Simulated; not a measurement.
Run report: Ti8HO16 (charge +1), geometry relaxation (part 1 of 3)

- system: Ti8HO16 (defect cell, 25 atoms in the cell, total charge +1)
- method: DFT PBE, scalar-relativistic, plane waves, PAW, no spin polarisation

The structure derives from an entry of the Crystallography Open Database.

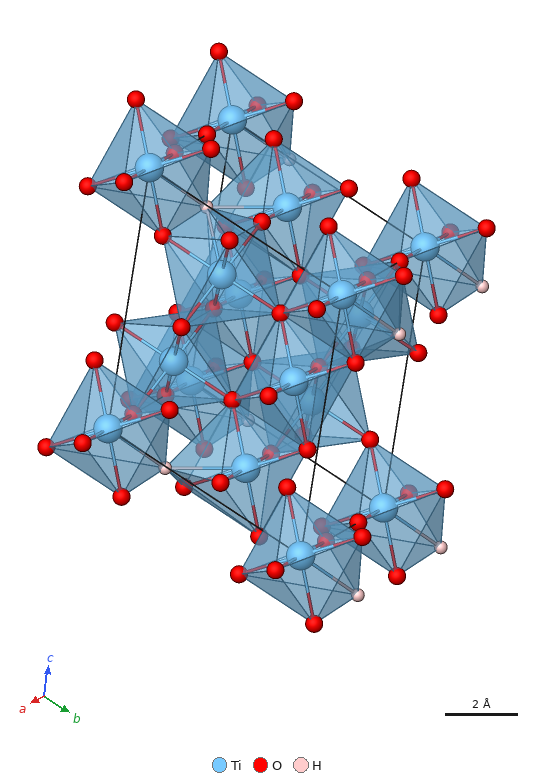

The starting structure (polyhedral view of the cell of the calculation, seen slightly off an axis; polyhedra are completed across the faces of the cell). An atom can appear more than once, as a periodic image.

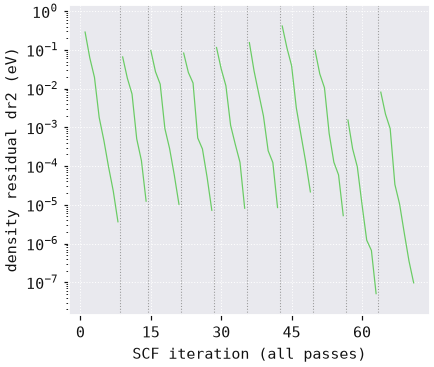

Convergence of the self-consistent field: density residual dr2 against the SCF iteration. The dotted lines part the SCF passes of the relaxation: geometry steps, rejected trials and re-solves on a re-selected basis. The 10 passes take 6 to 8 iterations each, 71 in all.

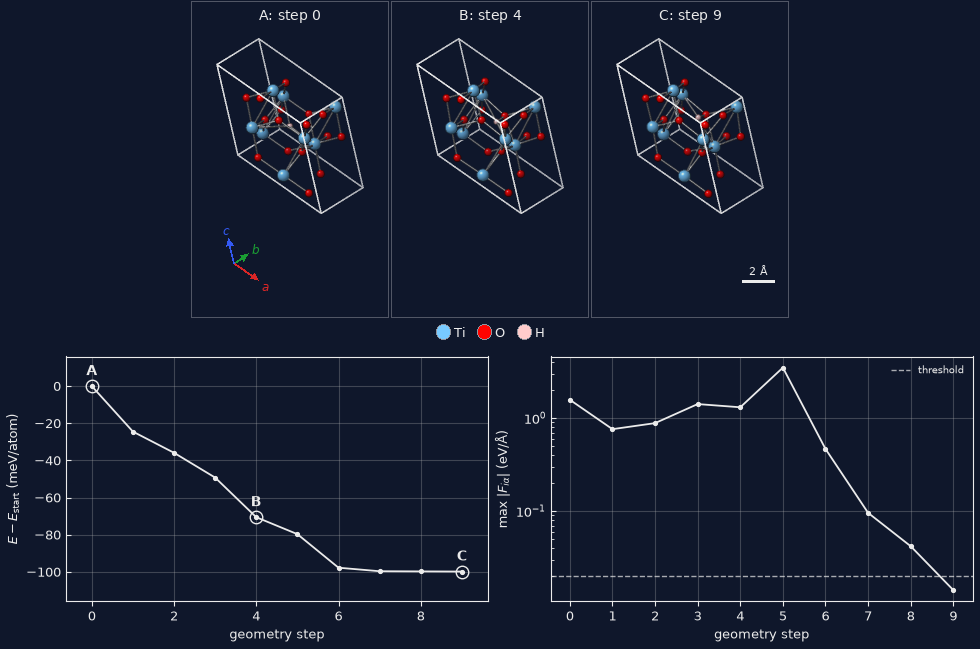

Frames of the relaxation (ball-and-stick view of the cell of the calculation (origin shifted), seen slightly off an axis) above the curves, on which the letters mark them (the first geometry is step 0 here and step 1 in the log).

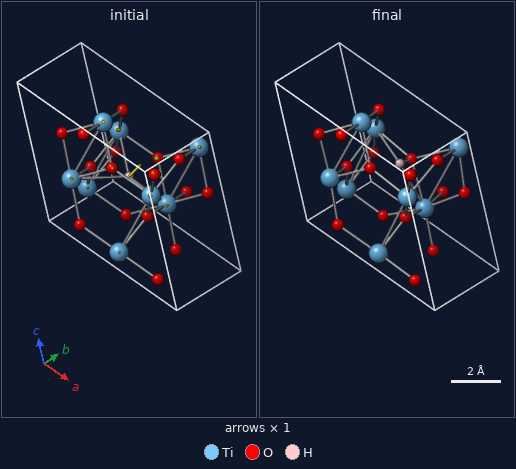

Before (left) and after (right) the relaxation, at one scale (ball-and-stick view of the cell of the calculation (origin shifted), seen slightly off an axis). The yellow arrows give the displacements, at true length. H25 moves most: 0.76 Å. Largest moves by element: H 0.76 Å, O 0.27 Å, Ti 0.22 Å. The cell stays as it was. Distances before and after: O18–H25 1.805 → 0.988 Å, Ti8–H25 2.494 → 3.016 Å, Ti2–H25 2.370 → 2.680 Å, Ti5–Ti6 2.964 → 3.170 Å. New bonds form: O18–H25 (1.80 → 0.99 Å). Among the angles that change: Ti5–O10–Ti6 98.4° → 108.1°, Ti4–H25–Ti6 94.9° → 104.0°, Ti2–O22–Ti6 130.8° → 136.6°. Over 9 geometry steps the energy falls by 99.8 meV per atom. The largest force component goes from 1.6 to 0.014 eV/Å. (Atoms are counted from 1 in the order of the input.)

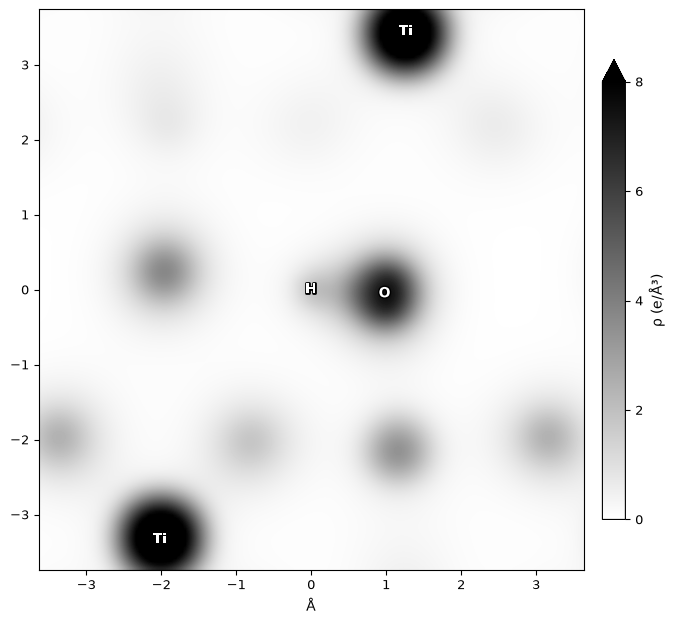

Valence pseudo-density on the (100) plane of the calculation cell. The section cuts through Ti, O and H sites. O–H (0.99 Å): ρ at the midpoint is about 3.7 e/Å³. Away from the nuclei the density in this plane falls to 0.02 e/Å³ at its lowest. In a PAW calculation such maps are meaningful between the atoms, not at the nuclei.

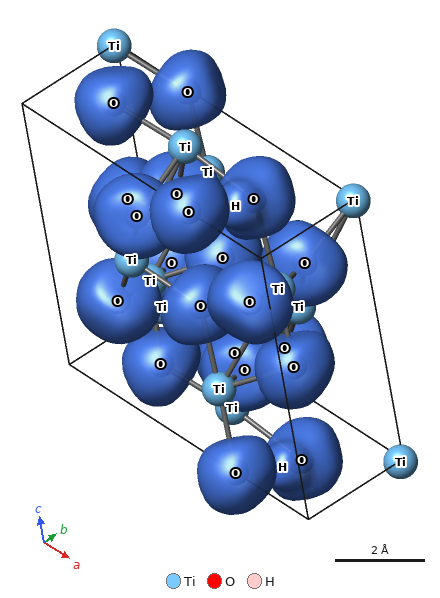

Isosurface of the ELF at 0.6 (blue), seen slightly off an axis. Core shells and regions of very low density are left out. Sticks mark near contacts. The outline is the calculation cell. Ti–O (1.84 Å): the ELF is about 0.25 at the midpoint.

The input and output of the run follow.

### Input file
```yaml
crystal:
  lattice:
    - [-4.6432750091, -4.6432750091, 0.0]
    - [-4.6432750091, 4.6432750091, 0.0]
    - [4.6432750091, 0.0, -5.9277640437]
  atoms:
    - { symbol: Ti, position: [0.25, 0.25, 0.5] }
    - { symbol: Ti, position: [1.0, 0.0, 0.0] }
    - { symbol: Ti, position: [0.75, 0.75, 0.5] }
    - { symbol: Ti, position: [0.5, 0.5, 0.0] }
    - { symbol: Ti, position: [0.125, 0.625, 0.25] }
    - { symbol: Ti, position: [0.875, 0.375, 0.75] }
    - { symbol: Ti, position: [0.625, 0.125, 0.25] }
    - { symbol: Ti, position: [0.375, 0.875, 0.75] }
    - { symbol: O, position: [0.444871747, 0.75, 0.5] }
    - { symbol: O, position: [0.194871747, 0.5, 0.0] }
    - { symbol: O, position: [0.944871747, 0.25, 0.5] }
    - { symbol: O, position: [0.694871747, 0.0, 0.0] }
    - { symbol: O, position: [0.125, 0.930128253, 0.25] }
    - { symbol: O, position: [0.875, 0.680128253, 0.75] }
    - { symbol: O, position: [0.625, 0.430128253, 0.25] }
    - { symbol: O, position: [0.375, 0.180128253, 0.75] }
    - { symbol: O, position: [0.055128253, 0.75, 0.5] }
    - { symbol: O, position: [0.805128253, 0.5, 0.0] }
    - { symbol: O, position: [0.555128253, 0.25, 0.5] }
    - { symbol: O, position: [0.305128253, 0.0, 0.0] }
    - { symbol: O, position: [0.125, 0.319871747, 0.25] }
    - { symbol: O, position: [0.875, 0.069871747, 0.75] }
    - { symbol: O, position: [0.625, 0.819871747, 0.25] }
    - { symbol: O, position: [0.375, 0.569871747, 0.75] }
    - { symbol: H, position: [0.7027219819, 0.1927709709, 0.8882289464] }
total_charge: 1
basis:
  ecutwfc: 420
  xc_grid: 2
kpoints:
  mp_grid: { grid: [3, 3, 3], shift: [0.0, 0.0, 0.0] }
hamiltonian:
  xc: pbe
scf:
  occupations: { method: gaussian, width: 0.02 }
output:
  forces: true
  stress: false
  eigenvalues: true
  write_density: true
  write_potential: true
  elf: true
  volumetric_format: npy
relax:
  adjacent_minimum: "off"
  f_tol: 0.02
  max_steps: 60
```

Launched with:
```bash
dft run input.yaml --threads 4 --pin off --max-ram 10240MiB --backend cpu --events-out ev --progress --plain --runs-dir out
```

### The program's output
```
Engine: dft, aarch64-unknown-linux-gnu
Pseudopotentials: kind: paw
Pseudopotential: Ti, paw, valence charge 12, recommended cutoff 420 eV (normal), Ti.paw
Pseudopotential: O, paw, valence charge 6, recommended cutoff 420 eV (normal), O.paw
Pseudopotential: H, paw, valence charge 1, recommended cutoff 420 eV (normal), H.paw
Functional definition: PBE
  parameter kappa = 0.804
  parameter beta = 0.06672455060314922
  exchange = pbe_x(kappa = kappa, mu = beta*pi^2/3)
  correlation = pbe_c(beta = beta)
Crystal: 25 atoms, lattice volume = 255.605 Å³
Basis set: ecut = 420 eV, 4995 PW (Γ), exchange–correlation on 90×90×108 points (8 copies of the dense FFT grid, shifted against one another)
Bands: 121, of which v1, the nominal top of the filled ones, is band 96 counted from 1 (95 counted from 0)
Symmetry: 1 space group operations
Space group: P1 (ITA 1), of the structure as read, at distance tolerance 6.3e-5 Å
k-points: 14 of 27 (time reversal used)
Non-local potential: Ti, projectors of the file, l = 0: 3, l = 1: 2, l = 2: 3, l = 3: 1
Non-local potential: O, projectors of the file, l = 0: 2, l = 1: 2, l = 2: 1
Non-local potential: H, projectors of the file, l = 0: 2, l = 1: 1
PAW form: soft (Blöchl's): semilocal exchange-correlation on the pseudo side does not see the compensation charge
PAW one-centre angular grid: Ti, 590 points (default); XC on 64 Gauss nodes
PAW one-centre angular grid: O, 110 points (default); XC on 64 Gauss nodes
PAW one-centre angular grid: H, 110 points (default); XC on 64 Gauss nodes
Initial density: superposition of atomic densities (neutral atoms scaled as one to the charged cell's electrons: chi_scale 0, normalization atom), corrected by the library's trained network
Initial wavefunctions: pseudopotential atomic-orbital guess
Functional: x = pbe(κ = 0.804, μ = 0.2195149727645171), c = pbe(β = 0.06672455060314922)
SCF iter   1: F=—  HF=-29133.329551 eV  |F-HF|=—  |Δ(HF+E_count)|=         —  Δρ=1.04e-2  dr2=2.88e-1  ethr=1.77e-3  ⟨swp⟩=4.9  Hψ=6253  notcnv=0  defer=53
preconditioner: auto → Resta (q_TF=auto, 2.601 Å⁻¹)  ε∞=9.0  [insulator: Δε(μ)=1.717 eV  Ē_g=9.268 eV  σ=0.020 eV  W_gap=1.00  n_scr=68 (ndim 8)  ℏωp=26.3 eV  f_vac=0.021  D(μ)=0.00/eV (n_scr^D=0)  ε∞_Penn≈9.0]
SCF iter   2: F=—  HF=-29133.265643 eV  |F-HF|=—  |Δ(HF+E_count)|=   6.39e-2  Δρ=5.28e-3  dr2=6.22e-2  ethr=1.50e-4  ⟨swp⟩=3.0  Hψ=3315  notcnv=0  defer=276
SCF iter   3: F=—  HF=-29133.258494 eV  |F-HF|=—  |Δ(HF+E_count)|=   7.15e-3  Δρ=2.40e-3  dr2=1.94e-2  ethr=3.24e-5  ⟨swp⟩=2.2  Hψ=2332  notcnv=0  defer=276
SCF iter   4: F=—  HF=-29133.256573 eV  |F-HF|=—  |Δ(HF+E_count)|=   1.92e-3  Δρ=7.19e-4  dr2=1.80e-3  ethr=1.01e-5  ⟨swp⟩=2.0  Hψ=2164  notcnv=0  defer=276
SCF iter   5: F=—  HF=-29133.256549 eV  |F-HF|=—  |Δ(HF+E_count)|=   2.46e-5  Δρ=4.33e-4  dr2=4.61e-4  ethr=9.39e-7  ⟨swp⟩=2.0  Hψ=2398  notcnv=0  defer=276
SCF iter   6: F=—  HF=-29133.256536 eV  |F-HF|=—  |Δ(HF+E_count)|=   1.28e-5  Δρ=1.66e-4  dr2=9.48e-5  ethr=2.40e-7  ⟨swp⟩=2.0  Hψ=2239  notcnv=0  defer=276
SCF iter   7: F=—  HF=-29133.256567 eV  |F-HF|=—  |Δ(HF+E_count)|=   3.15e-5  Δρ=7.86e-5  dr2=2.27e-5  ethr=4.94e-8  ⟨swp⟩=2.0  Hψ=2090  notcnv=0  defer=276
SCF iter   8: F=-29133.256568 eV  HF=-29133.256569 eV  |F-HF|=9.07e-7  |Δ(HF+E_count)|=   1.96e-6  Δρ=3.31e-5  dr2=3.64e-6  ethr=5.21e-9  ⟨swp⟩=14.4  Hψ=15069  notcnv=0
SCF 1 converged in 8 iterations: F = -29133.256568 eV  dr2 = 3.64e-6
  greatest PAW one-centre occupation: 0.999 electrons in one spin orbital (limit 2), on the Ti atom at site 4 (counted from 0), in its partial waves of l = 0
relax step   1: F+E_penalty+E_count = -29133.25656830 eV  Δ(F+E_penalty+E_count) = +0.000e0 eV  max|allowed force component| = 1.573e0 eV/Å  Δτ_max = 0.0000 Å  (8 SCF iters, dr2 threshold 1.00e-5 eV, accepted)
Initial density: handed on by an earlier stage of this run
Initial wavefunctions: those handed on with the density
iter 1 solved again at ethr=3.37e-5 eV; its pass at ethr=3.10e-3 eV (dr2=6.47e-2 eV) is discarded
SCF iter   1: F=—  HF=-29133.874456 eV  |F-HF|=—  |Δ(HF+E_count)|=         —  Δρ=7.56e-3  dr2=6.57e-2  ethr=3.37e-5  ⟨swp⟩=2.0  Hψ=5132  notcnv=0  defer=272
preconditioner: auto → Resta (q_TF=auto, 2.601 Å⁻¹)  ε∞=8.8  [insulator: Δε(μ)=1.943 eV  Ē_g=9.432 eV  σ=0.020 eV  W_gap=1.00  n_scr=68 (ndim 8)  ℏωp=26.3 eV  f_vac=0.028  D(μ)=0.00/eV (n_scr^D=0)  ε∞_Penn≈8.8]
SCF iter   2: F=—  HF=-29133.868513 eV  |F-HF|=—  |Δ(HF+E_count)|=   5.94e-3  Δρ=3.97e-3  dr2=1.86e-2  ethr=3.37e-5  ⟨swp⟩=2.1  Hψ=2269  notcnv=0  defer=272
SCF iter   3: F=—  HF=-29133.868552 eV  |F-HF|=—  |Δ(HF+E_count)|=   3.83e-5  Δρ=2.04e-3  dr2=7.22e-3  ethr=9.70e-6  ⟨swp⟩=2.0  Hψ=2189  notcnv=0  defer=272
SCF iter   4: F=—  HF=-29133.868232 eV  |F-HF|=—  |Δ(HF+E_count)|=   3.20e-4  Δρ=4.80e-4  dr2=5.02e-4  ethr=3.76e-6  ⟨swp⟩=2.0  Hψ=2401  notcnv=0  defer=272
SCF iter   5: F=—  HF=-29133.868259 eV  |F-HF|=—  |Δ(HF+E_count)|=   2.73e-5  Δρ=2.61e-4  dr2=1.38e-4  ethr=2.61e-7  ⟨swp⟩=2.0  Hψ=2262  notcnv=0  defer=272
SCF iter   6: F=-29133.868257 eV  HF=-29133.868257 eV  |F-HF|=4.08e-7  |Δ(HF+E_count)|=   2.12e-6  Δρ=7.39e-5  dr2=1.24e-5  ethr=5.21e-8  ⟨swp⟩=14.4  Hψ=14625  notcnv=0
SCF 2 converged in 6 iterations: F = -29133.868257 eV  dr2 = 1.24e-5
  greatest PAW one-centre occupation: 0.999 electrons in one spin orbital (limit 2), on the Ti atom at site 0 (counted from 0), in its partial waves of l = 0
relax step   2: F+E_penalty+E_count = -29133.86825660 eV  Δ(F+E_penalty+E_count) = -6.117e-1 eV  max|allowed force component| = 7.604e-1 eV/Å  Δτ_max = 0.1307 Å  (6 SCF iters, dr2 threshold 1.00e-4 eV, accepted)
SCF iter   1: F=—  HF=-29134.166170 eV  |F-HF|=—  |Δ(HF+E_count)|=         —  Δρ=7.37e-3  dr2=9.64e-2  ethr=4.51e-4  ⟨swp⟩=4.0  Hψ=3516  notcnv=0  defer=282
preconditioner: auto → Resta (q_TF=auto, 2.601 Å⁻¹)  ε∞=8.8  [insulator: Δε(μ)=1.981 eV  Ē_g=9.416 eV  σ=0.020 eV  W_gap=1.00  n_scr=68 (ndim 8)  ℏωp=26.3 eV  f_vac=0.029  D(μ)=0.00/eV (n_scr^D=0)  ε∞_Penn≈8.8]
SCF iter   2: F=—  HF=-29134.156400 eV  |F-HF|=—  |Δ(HF+E_count)|=   9.77e-3  Δρ=4.02e-3  dr2=2.72e-2  ethr=5.02e-5  ⟨swp⟩=2.2  Hψ=2327  notcnv=0  defer=278
SCF iter   3: F=—  HF=-29134.155319 eV  |F-HF|=—  |Δ(HF+E_count)|=   1.08e-3  Δρ=2.16e-3  dr2=1.30e-2  ethr=1.42e-5  ⟨swp⟩=2.1  Hψ=2276  notcnv=0  defer=278
SCF iter   4: F=—  HF=-29134.153442 eV  |F-HF|=—  |Δ(HF+E_count)|=   1.88e-3  Δρ=6.40e-4  dr2=9.26e-4  ethr=6.77e-6  ⟨swp⟩=2.0  Hψ=2231  notcnv=0  defer=278
SCF iter   5: F=—  HF=-29134.153412 eV  |F-HF|=—  |Δ(HF+E_count)|=   2.97e-5  Δρ=3.39e-4  dr2=2.84e-4  ethr=4.82e-7  ⟨swp⟩=2.0  Hψ=2233  notcnv=0  defer=278
SCF iter   6: F=—  HF=-29134.153421 eV  |F-HF|=—  |Δ(HF+E_count)|=   8.63e-6  Δρ=1.29e-4  dr2=5.89e-5  ethr=1.48e-7  ⟨swp⟩=2.0  Hψ=2193  notcnv=0  defer=278
SCF iter   7: F=-29134.153424 eV  HF=-29134.153423 eV  |F-HF|=6.51e-7  |Δ(HF+E_count)|=   2.08e-6  Δρ=5.48e-5  dr2=1.03e-5  ethr=1.88e-8  ⟨swp⟩=16.1  Hψ=15701  notcnv=0
SCF 3 converged in 7 iterations: F = -29134.153424 eV  dr2 = 1.03e-5
  greatest PAW one-centre occupation: 0.999 electrons in one spin orbital (limit 2), on the Ti atom at site 7 (counted from 0), in its partial waves of l = 0
relax step   3: F+E_penalty+E_count = -29134.15342385 eV  Δ(F+E_penalty+E_count) = -2.852e-1 eV  max|allowed force component| = 8.826e-1 eV/Å  Δτ_max = 0.1653 Å  (7 SCF iters, dr2 threshold 3.61e-5 eV, accepted)
SCF iter   1: F=—  HF=-29134.495886 eV  |F-HF|=—  |Δ(HF+E_count)|=         —  Δρ=6.65e-3  dr2=8.25e-2  ethr=4.24e-4  ⟨swp⟩=4.0  Hψ=3946  notcnv=0  defer=267
preconditioner: auto → Resta (q_TF=auto, 2.601 Å⁻¹)  ε∞=8.8  [insulator: Δε(μ)=2.030 eV  Ē_g=9.417 eV  σ=0.020 eV  W_gap=1.00  n_scr=68 (ndim 8)  ℏωp=26.3 eV  f_vac=0.028  D(μ)=0.00/eV (n_scr^D=0)  ε∞_Penn≈8.8]
SCF iter   2: F=—  HF=-29134.489431 eV  |F-HF|=—  |Δ(HF+E_count)|=   6.45e-3  Δρ=3.76e-3  dr2=2.61e-2  ethr=4.30e-5  ⟨swp⟩=2.1  Hψ=2724  notcnv=0  defer=263
SCF iter   3: F=—  HF=-29134.489181 eV  |F-HF|=—  |Δ(HF+E_count)|=   2.50e-4  Δρ=2.23e-3  dr2=1.39e-2  ethr=1.36e-5  ⟨swp⟩=2.1  Hψ=2414  notcnv=0  defer=263
SCF iter   4: F=—  HF=-29134.486985 eV  |F-HF|=—  |Δ(HF+E_count)|=   2.20e-3  Δρ=4.90e-4  dr2=5.30e-4  ethr=7.25e-6  ⟨swp⟩=2.0  Hψ=2235  notcnv=0  defer=263
SCF iter   5: F=—  HF=-29134.487064 eV  |F-HF|=—  |Δ(HF+E_count)|=   7.87e-5  Δρ=3.27e-4  dr2=2.76e-4  ethr=2.76e-7  ⟨swp⟩=2.0  Hψ=2478  notcnv=0  defer=263
SCF iter   6: F=—  HF=-29134.487056 eV  |F-HF|=—  |Δ(HF+E_count)|=   7.92e-6  Δρ=1.30e-4  dr2=5.08e-5  ethr=5.21e-8  ⟨swp⟩=14.6  Hψ=14918  notcnv=0
SCF iter   7: F=-29134.487058 eV  HF=-29134.487056 eV  |F-HF|=1.73e-6  |Δ(HF+E_count)|=   4.35e-7  Δρ=4.87e-5  dr2=7.19e-6  ethr=2.64e-8  ⟨swp⟩=10.4  Hψ=14034  notcnv=0
SCF 4 converged in 7 iterations: F = -29134.487058 eV  dr2 = 7.19e-6
```

A run of the PBE relaxation behind this (25 atoms in its input) needed 6 min on 4 threads of Arm Neoverse N1, with a peak memory of 1.2 GiB. The host was shared, so the time is rough. The program was a development build.
